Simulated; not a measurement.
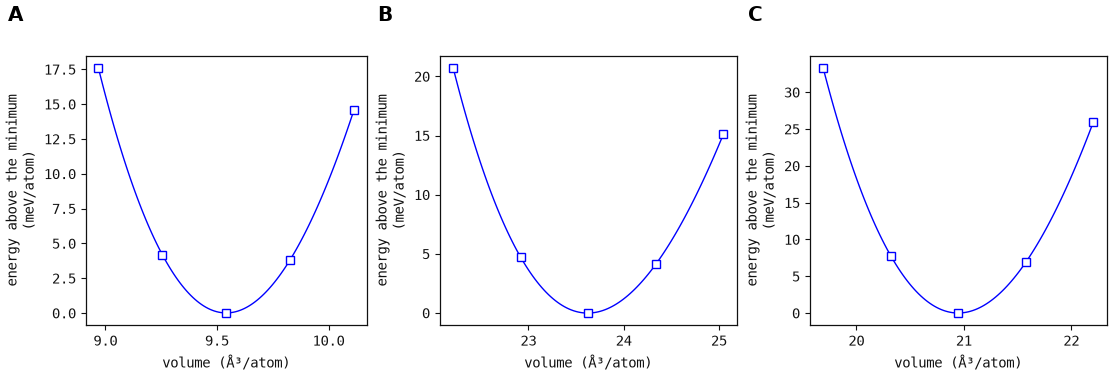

Each panel shows the energy above the minimum against volume for one of these solids: In₂Au, Fm-3m (No. 225); MgB₂, P6/mmm (No. 191); RhPb, P6/mmm (No. 191).

How it was computed, with an electronic-structure code: third-order Birch-Murnaghan fit to density functional energies at scaled volumes of the given relaxed cell, shape and atoms relaxed at each volume (as far as symmetry leaves them free); energies count from the fitted minimum; plane waves with PAW datasets, Γ-centred k mesh. Level: r2SCAN, no spin polarisation.

Which panel belongs to which solid?

A is MgB₂ (energy above the minimum from 0.0 meV/atom to 17.6 meV/atom, V0 9.541 Å³/atom, B0 149 GPa); B is In₂Au (energy above the minimum from 0.0 meV/atom to 20.7 meV/atom, V0 23.62 Å³/atom, B0 66.4 GPa); C is RhPb (energy above the minimum from 0.0 meV/atom to 33.3 meV/atom, V0 20.95 Å³/atom, B0 124 GPa).

Run times: 15 of the runs behind this (inputs of 3 to 6 atoms) took 19 s to 3 min of wall time each (median 35 s), on one thread of Arm Neoverse V1. The hosts were shared with other jobs. The program was a development build.
